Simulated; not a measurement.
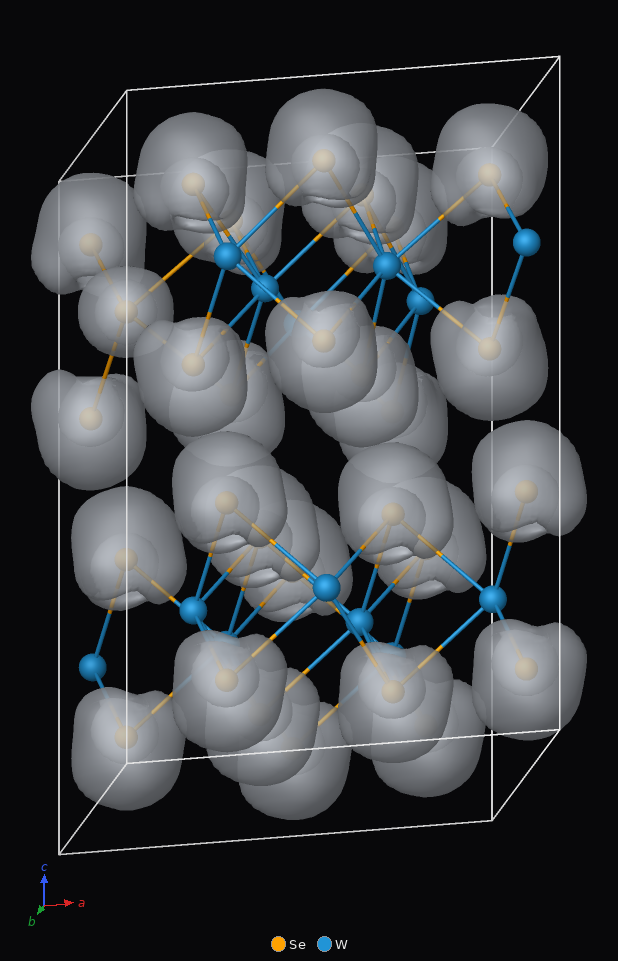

The picture shows: W₁₃Se₂₉ (cell with a defect). Isosurface of the electron localisation function at 0.7 (grey), seen at an oblique angle. Only the valence region is drawn (cores and ρ < 0.01 e/Å³ removed). Sticks mark near contacts.

Theory: DFT PBE+D3(BJ), scalar-relativistic, plane waves, PAW.

```
CELL_PARAMETERS angstrom
8.19754 -2.83971 0.00000
-6.55803 -5.67942 0.00000
0.00000 0.00000 -12.78851
ATOMIC_POSITIONS crystal
Se 0.09594 0.61968 0.74990
W 0.39322 0.47238 0.74996
W 0.95134 0.17732 0.74997
W 0.65123 0.32205 0.74997
W 0.24300 0.06415 0.74997
W 0.79804 0.76398 0.74998
W 0.53800 0.91729 0.74995
W 0.33368 0.66698 0.24993
W 0.61959 0.52407 0.24993
W 0.19098 0.23863 0.24993
W 0.90524 0.38138 0.24993
W 0.47644 0.09547 0.24993
W 0.04812 0.80986 0.24992
W 0.76234 0.95276 0.24993
Se 0.09565 0.61940 0.38191
Se 0.38175 0.47689 0.38171
Se 0.95280 0.19097 0.38164
Se 0.66710 0.33332 0.38170
Se 0.23818 0.04799 0.38171
Se 0.81012 0.76229 0.38162
Se 0.52411 0.90496 0.38164
Se 0.34631 0.66981 0.87918
Se 0.62608 0.52305 0.88387
Se 0.19225 0.24625 0.88388
Se 0.89563 0.36907 0.87917
Se 0.46909 0.08925 0.88391
Se 0.04551 0.81976 0.87919
Se 0.76244 0.95287 0.88690
Se 0.09568 0.61940 0.11794
Se 0.38174 0.47690 0.11815
Se 0.95279 0.19097 0.11821
Se 0.66711 0.33333 0.11815
Se 0.23817 0.04798 0.11814
Se 0.81013 0.76230 0.11823
Se 0.52410 0.90494 0.11822
Se 0.34633 0.66980 0.62072
Se 0.62608 0.52305 0.61608
Se 0.19225 0.24623 0.61605
Se 0.89563 0.36907 0.62075
Se 0.46907 0.08925 0.61603
Se 0.04551 0.81975 0.62075
Se 0.76247 0.95286 0.61302
```

**What do the ELF domains correspond to?**

The surface consists of 29 regions wrapped around Se (the valence shell of each), counted in one cell of 42 atoms. Any copies at cell faces, edges or corners count once.

Values along some short contacts:
W–Se (2.51 Å): the ELF is about 0.50 at the midpoint. Se–Se (2.59 Å): the ELF is about 0.55 at the midpoint.

A run of the PBE+D3(BJ) relaxation behind this (42 atoms in its input) took 2.6 min on 8 threads of Arm Neoverse V2, with a peak memory of 9.7 GiB. Command: `dft run input.yaml --threads 8 --pin off --max-ram 22528MiB --backend cpu --events-out ev --progress --plain --runs-dir out`. The host was shared with other jobs. The program was a development build.
